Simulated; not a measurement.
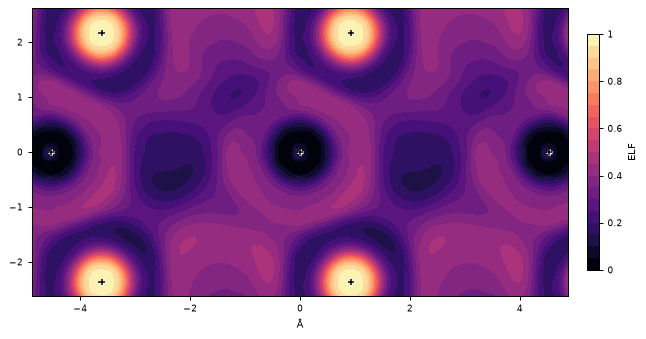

The electron localisation function on a plane through atoms (crosses mark nuclei in the plane).

Level of theory: Kohn-Sham DFT of a periodic cell, PBEsol, built-in PAW.

Candidates:
A. CoGe, a = 4.53 Å, b = 4.53 Å, c = 4.58 Å, α = 90.00°, β = 90.00°, γ = 90.00°. Space group P2₁2₁2₁; a cell that goes back to a database of computed crystals (as listed there, or changed since), not necessarily the ambient phase; computed pressure about 3 GPa in this cell; the program warned that a starting moment wasn't kept; spin-polarised, but the moments vanished.
B. Al2O3, a = 2.96 Å, b = 2.96 Å, c = 7.09 Å, α = 90.00°, β = 90.00°, γ = 120.00°. Space group P-3m1; a cell that goes back to a database of computed crystals (as listed there, or changed since), not necessarily the ambient phase; computed pressure about 5 GPa in this cell.

Which system is this?

Answer. Candidate A: CoGe on the (001) plane of the conventional cell, which holds Ge and Co. Co–Ge (2.35 Å): the ELF is about 0.40 at the midpoint. Co–Ge (2.55 Å): the ELF is about 0.40 at the midpoint.

Wall time of the runs: PBEsol cell relaxation (5 atoms), 9.7 s on 2 threads of Intel Xeon Platinum 8581C (Emerald Rapids); PBEsol single point (8 atoms), 20 s on 4 threads of Arm Neoverse V2. Each time covers all that its run computed. The hosts were shared, and the program was a development build.
